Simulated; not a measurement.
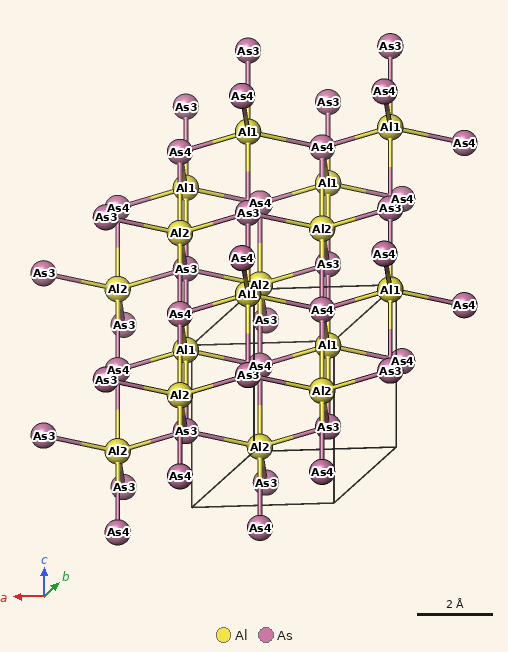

Reference structure: a symmetric starting cell of AlAs (made from another compound by putting As in place of N). The picture is a ball-and-stick view of the cell of the calculation, repeated 2 × 2 × 2 with one cell outlined, seen from a free direction.

The calculation used DFT PBE, scalar-relativistic, plane waves, PAW. (plane-wave cutoff 420 eV; k-point mesh 15 × 15 × 10; occupations gaussian; smearing width 0.1 eV; no spin polarisation)

The variant: The cell is strained by −2.7 % along c and −4.2 % across it (volume −10.8 %), the atoms keeping their fractional coordinates. No relaxation follows. The starting cell wasn't computed here and needn't be at equilibrium, so pressure and forces aren't due to the change alone.

**What does the calculation give for the changed structure?**

Near-neighbour distances before and after: Al–As 2.199 → 2.106 Å, Al–As 2.408 → 2.342 Å. The space group stays P6_3/mmc (No. 194). The pressure is 95.4 GPa (not all of it need come from the change, since the unchanged cell can be under pressure at this level too). The principal stresses (compression positive) are 87.8 GPa along c and 99.3 GPa across it. All forces vanish by symmetry.

Drawn alike, the variant:

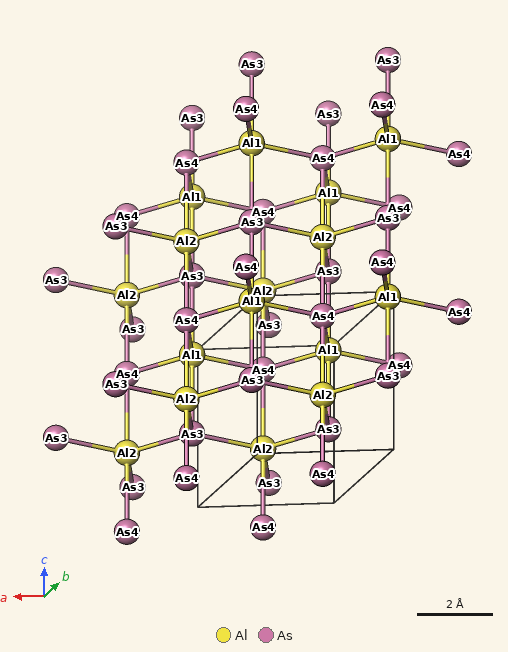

The PBE single point behind this (4 atoms in its input) needed 25 s on one thread (processor not recorded). The program was a development build.
